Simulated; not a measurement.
# Calculations on Cl

Part 1: Relaxation

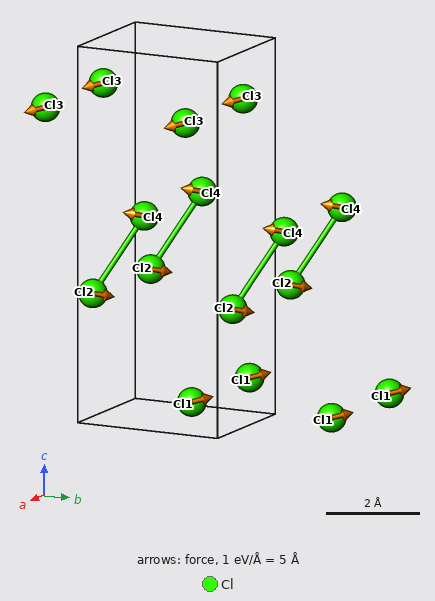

Starting geometry of solid Cl (set up in Cmce) with the computed forces as orange arrows. A ball-and-stick model of the cell of the calculation, repeated 2 × 2 × 1 with one cell outlined, seen slightly off an axis.

These are results of DFT PBE+D3(BJ), scalar-relativistic, plane waves, PAW, not measurements.

Input file:
```yaml
crystal:
  lattice:
    - [3.12, -2.24, 0.0]
    - [3.12, 2.24, 0.0]
    - [0.0, 0.0, 8.26]
  atoms:
    - { symbol: Cl, position: [0.13, 0.87, 0.1] }
    - { symbol: Cl, position: [0.63, 0.37, 0.4] }
    - { symbol: Cl, position: [0.87, 0.13, 0.9] }
    - { symbol: Cl, position: [0.37, 0.63, 0.6] }
basis:
  ecutwfc: 420
kpoints:
  mp_grid: { grid: [8, 8, 4] }
hamiltonian:
  xc: pbe
  dispersion: d3bj
scf:
  occupations: { method: gaussian, width: 0.02 }
output:
  forces: true
  stress: true
  eigenvalues: true
  write_density: true
  write_potential: true
  elf: true
  volumetric_format: npy
relax:
  adjacent_minimum: "off"
  f_tol: 0.005
  max_steps: 80
  cell: { stress_tol: 0.05 }
```

Launched with:
```bash
dft run input.yaml --threads 1 --pin off --max-ram 2560MiB --backend cpu --events-out ev --progress --plain --runs-dir out
```

Question: Is this structure relaxed? If not, where do the atoms go?

Answer: It isn't relaxed: the largest force vector, on Cl atoms, is 0.10 eV/Å. The final displacements follow the starting forces only in part (cosine between the two patterns 0.48). The energy falls by 54.4 meV per cell of the calculation in 7 accepted moves (10 points after the start). Largest force component: 0.1 eV/Å at the start, 0.0019 eV/Å at the end. Pressure: −0.51 GPa at the start and 0.00 GPa at the end. The line search rejected the trial steps at points 5, 8 of the run, counted from 0. The SCF was repeated once at an unchanged geometry on a basis and grid sized afresh for the cell, which shifted the energy by 0.1 meV per cell of the calculation at most. The largest moves relative to the cell, 0.075 Å, are those of Cl1, Cl2, Cl3 and Cl4. Cl3 goes along [1 −1 −2]. The drawn cell changes as follows: a = b 3.841 → 3.873 Å (+0.8 %), c 8.260 → 8.092 Å (−2.0 %), γ 71.4° → 63.4°; the volume changes by −6.0 %. Near-neighbour distances that change, for instance: Cl1–Cl3 2.021 → 2.033 Å. The space group stays Cmce (No. 64). The run took 39 s on 1 thread of Intel(R) Xeon(R) 6975P-C (Granite Rapids) (shared host), peak memory 0.45 GiB.

Part 2: A change

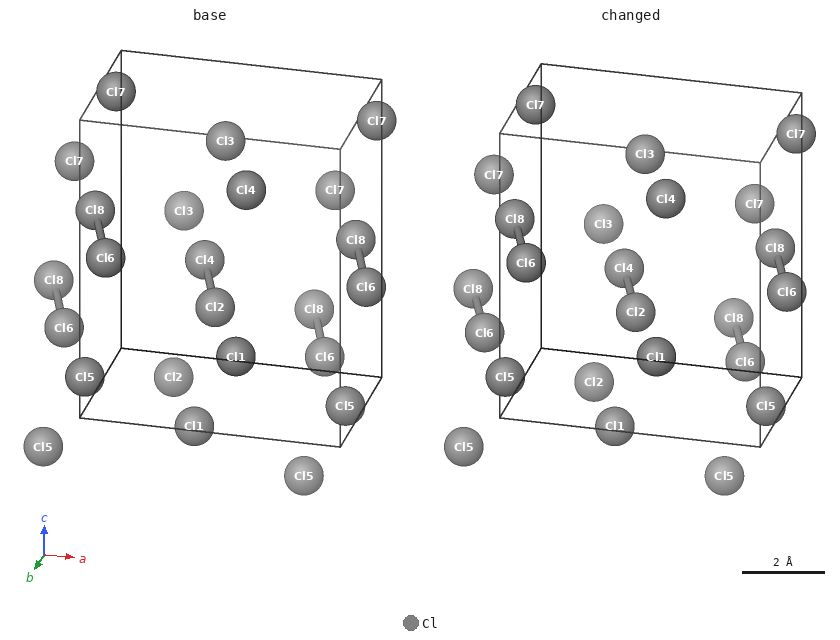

Left: crystalline Cl (set up in Cmce). Right: the same structure after one change, at the same scale. Style: ball-and-stick. Shown: the cell of the calculation, repeated 1 × 2 × 1 with one cell outlined, from a free direction.

Method: DFT PBE+D3(BJ), scalar-relativistic, plane waves, PAW. (plane-wave cutoff 420 eV; k-point mesh 4 × 8 × 4; occupations gaussian; smearing width 0.02 eV; no spin polarisation)

What distinguishes the right structure from the left one?

Strain along c alone, −4.5 %, is applied. The other axes are held and the atoms relaxed.

And its effect?

The energy rises by 4.7 meV per atom. The pressure goes from 0.0 to 0.7 GPa. The principal stresses (compression positive) are 1.3 GPa along c, 0.7 GPa along b, 0.1 GPa along a. The drawn cell changes as follows: a unchanged at 6.591 Å, b unchanged at 4.069 Å, c 8.092 → 7.728 Å (−4.5 %); the volume changes by −4.5 %. The largest moves relative to the cell, 0.051 Å, are those of 8 atoms (Cl1, Cl2, Cl3, Cl4 and others). Cl6 goes roughly along −b. Near-neighbour distances before and after: Cl–Cl 2.033 → 2.038 Å. The space group stays Cmce (No. 64).

Part 3: Series

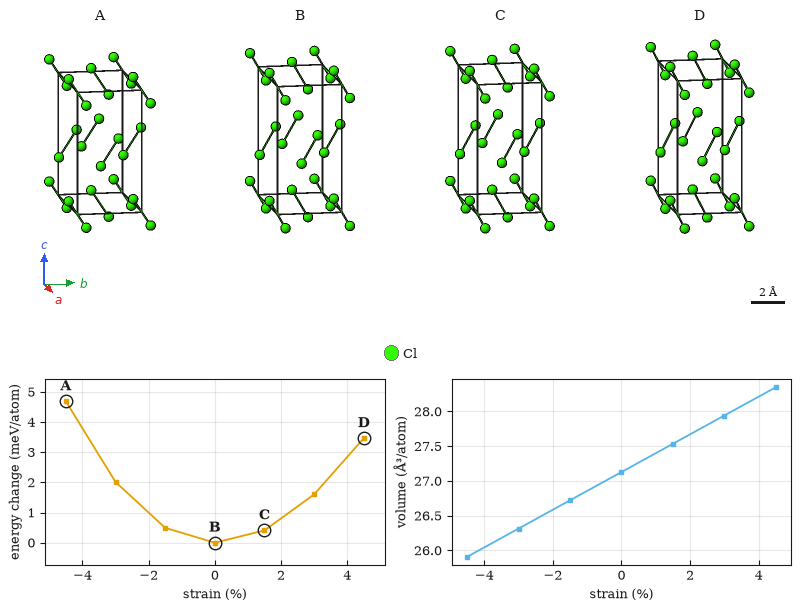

Members of a series of calculations on a crystal of Cl (set up in Cmce), marked on the first curve. A ball-and-stick model of the cell of the calculation, seen slightly off an axis.

All numbers below come from DFT PBE+D3(BJ), scalar-relativistic, plane waves, PAW. (plane-wave cutoff 420 eV; k-point mesh 4 × 8 × 4; occupations gaussian; smearing width 0.02 eV; no spin polarisation)

Describe the series.

Answer. Strain along c alone, the other axes held, atoms relaxed. A (strain −4.5 %): energy change 4.7 meV/atom, volume 25.91 Å³ per atom. B (strain 0.0 %): energy change 0.0 meV/atom, volume 27.13 Å³ per atom. C (strain 1.5 %): energy change 0.4 meV/atom, volume 27.54 Å³ per atom. D (strain 4.5 %): energy change 3.5 meV/atom, volume 28.35 Å³ per atom. The rest compares A with D. The drawn cell changes as follows: a unchanged at 6.591 Å, b unchanged at 4.069 Å, c 7.728 → 8.456 Å (+9.4 %); the volume changes by +9.4 %. Near-neighbour distances before and after: Cl–Cl 2.038 → 2.027 Å.
